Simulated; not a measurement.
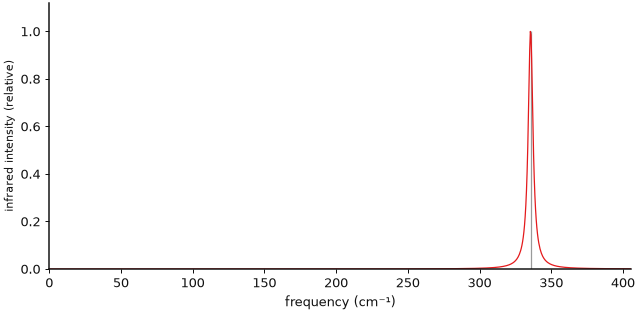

The plot gives the computed infrared spectrum of the zone-centre phonons for Li₂Se, space group Fm-3m (No. 225). Lines are broadened by Lorentzians of 4 cm⁻¹ full width; the spectrum is scaled to its strongest line. These are zero-field (TO) frequencies; inactive modes don't show.

Structure:
```cif
data_structure
_symmetry_space_group_name_H-M 'P 1'
_symmetry_Int_Tables_number 1
_cell_length_a 4.0736
_cell_length_b 4.0736
_cell_length_c 4.0736
_cell_angle_alpha 60.000
_cell_angle_beta 60.000
_cell_angle_gamma 60.000
_cell_volume 47.80
loop_
_atom_site_label
_atom_site_type_symbol
_atom_site_fract_x
_atom_site_fract_y
_atom_site_fract_z
_atom_site_occupancy
Li1 Li 0.25000 0.25000 0.25000 1
Li2 Li 0.75000 0.75000 0.75000 1
Se1 Se 0.00000 0.00000 0.00000 1
```

Calculation: infrared-active and silent optical phonons at the zone centre of an insulator with atoms at rest in the given cell, intensity summed over the level, zero macroscopic field, imaginary frequencies are negative; PAW. Level: PBEsol, no spin polarisation.

```csv
setting,value
wave cutoff,420 eV
k mesh,8×8×8
occupations,fixed
pressure,4 GPa
```

### Which are the strongest infrared lines?

The strongest infrared line is at 335.6 cm⁻¹, the only infrared-active level.

The computed values:

| frequency (cm⁻¹) | degeneracy | infrared ((D/Å)²/amu) |
| --- | --- | --- |
| 335.6 | 3 | 18.9 |
| 394.6 | 3 | 0 |

Run time: the PBEsol phonon run behind this took 99 s of wall time on one thread (processor not recorded). Command: `dft run input.yaml --threads 1 --pin off --max-ram 1228MiB --backend cpu --events-out ev --progress --plain --runs-dir out`. The program was a development build.
